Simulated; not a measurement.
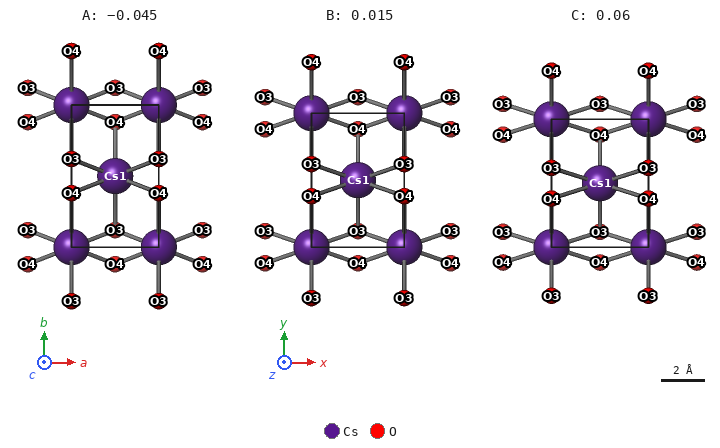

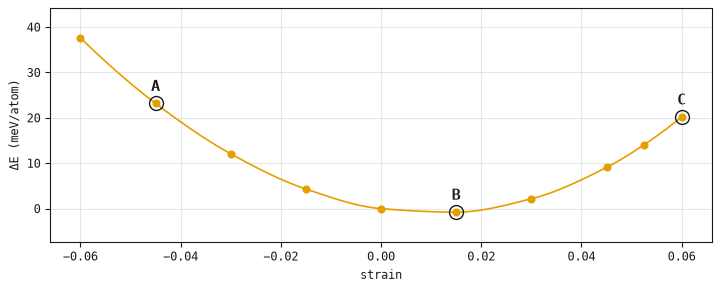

Solid CsO (Immm): the cell is strained along x and oppositely along y, with the atoms kept at their fractional coordinates. x, y and z are the Cartesian axes of the input. The lettered frames are marked on the plot. The picture is a ball-and-stick view of the conventional cell (2 times the calculation's cell), seen along the c axis. Lengths and directions refer to the drawn axes.

The calculation used DFT PBE, scalar-relativistic, plane waves, PAW. Set-up: plane-wave cutoff 420 eV; k-point mesh 8 × 8 × 8; occupations gaussian; smearing width 0.05 eV; no spin polarisation. Energies (free energies at the smearing named) are counted from the cell as listed in its source, which wasn't relaxed.

Question: What does the scan show?

Answer: Of the computed points the lowest is at the strain 0.015, −0.8 meV/atom. The end points stand at 37.6 meV/atom (−0.06) and 20.2 meV/atom (0.06). The unrelaxed reference is under a pressure of 0.6 GPa. The distortion keeps the space group Immm. At the strain −0.06 the cell of the drawing goes a 4.322 → 4.063 Å, b 6.430 → 6.816 Å.

The computed points:

| strain | ΔE (meV/atom) |
| --- | --- |
| −0.0600 | 37.6 |
| −0.0450 | 23.2 |
| −0.0300 | 12.1 |
| −0.0150 | 4.3 |
| 0.0000 | 0.0 |
| 0.0150 | −0.8 |
| 0.0300 | 2.2 |
| 0.0450 | 9.1 |
| 0.0525 | 14.1 |
| 0.0600 | 20.2 |

Time and hardware: 9 of the runs behind this (PBE single point; inputs of 4 atoms) took 10 to 12 s of wall time each (median 11 s), on one thread (processor not recorded). The program was a development build.
